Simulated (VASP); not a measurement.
# NaI: optical-spectrum calculation (part 4 of 4)

NaI (Fm-3m, 8 atoms in the cell); Kohn-Sham DFT of a periodic cell, PBE with D3, VASP PAW PBE potentials, materialsproject, no spin polarisation (VASP 6.6.1); cutoff 520 eV, 5×5×5 k-mesh, fermi-dirac of 0.05 eV. The structure derives from an entry of the Crystallography Open Database. It belongs to a series of runs on one base structure; here: volume scaled by 0.88.

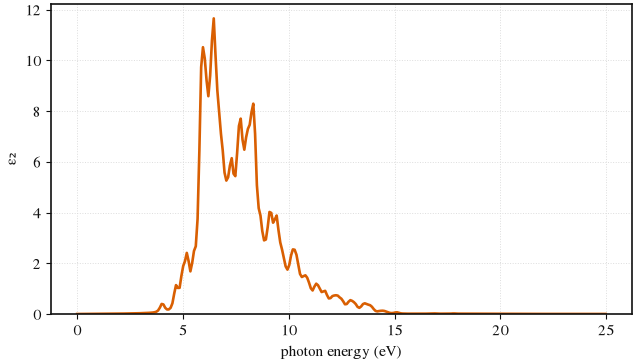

Imaginary part of the dielectric function (first component that the program prints). The highest peak, 11.7, lies at 6.45 eV.

The run was set up as follows.

INCAR:
```
PREC = Accurate
ENCUT = 520
EDIFF = 1E-7
ISMEAR = -1
SIGMA = 0.05
LREAL = False
LASPH = True
NELM = 60
ALGO = Fast
ISIF = 2
LWAVE = False
LCHARG = False
GGA = PE
IVDW = 11
LOPTICS = True
NBANDS = 52
NEDOS = 2000
CSHIFT = 0.05
```

KPOINTS:
```
regular mesh
0
Gamma
  5 5 5
```

POSCAR:
```
I  Na
 1.0000000000000000
     6.2027804900000003    0.0000000000000000    0.0000000000000000
     0.0000000000000000    6.2027804900000003    0.0000000000000000
     0.0000000000000000    0.0000000000000000    6.2027804900000003
 I   Na 
   4   4
Cartesian
  3.1013902450000002  0.0000000000000000  0.0000000000000000
  0.0000000000000000  3.1013902450000002  0.0000000000000000
  0.0000000000000000  0.0000000000000000  3.1013902450000002
  3.1013902450000002  3.1013902450000002  3.1013902450000002
  0.0000000000000000  0.0000000000000000  0.0000000000000000
  0.0000000000000000  3.1013902450000002  3.1013902450000002
  3.1013902450000002  0.0000000000000000  3.1013902450000002
  3.1013902450000002  3.1013902450000002  0.0000000000000000
```

Run as:
```bash
ase convert -i cif -o vasp NaI.cif POSCAR
cat potpaw_PBE.64/I/POTCAR potpaw_PBE.64/Na_pv/POTCAR > POTCAR
mpirun -np 1 vasp_std > vasp.out
```

Summary:

- outcome: converged
- space group (tolerance 0.01 Å): Fm-3m (225)
- electrons treated: 56
- free energy: −23.2220 eV
- dispersion energy: −2.0359 eV
- Fermi energy of the self-consistent step: 2.849 eV
- gap on the k-point mesh: 4.02 eV
- pressure: 2.18 GPa
- largest force (length of the vector): under 0.001 eV/Å
- hardware: 1 thread of Intel Xeon (Sapphire Rapids), 128 GiB of memory available, shared host
- wall time: 1.9 min
- peak memory: 0.47 GiB
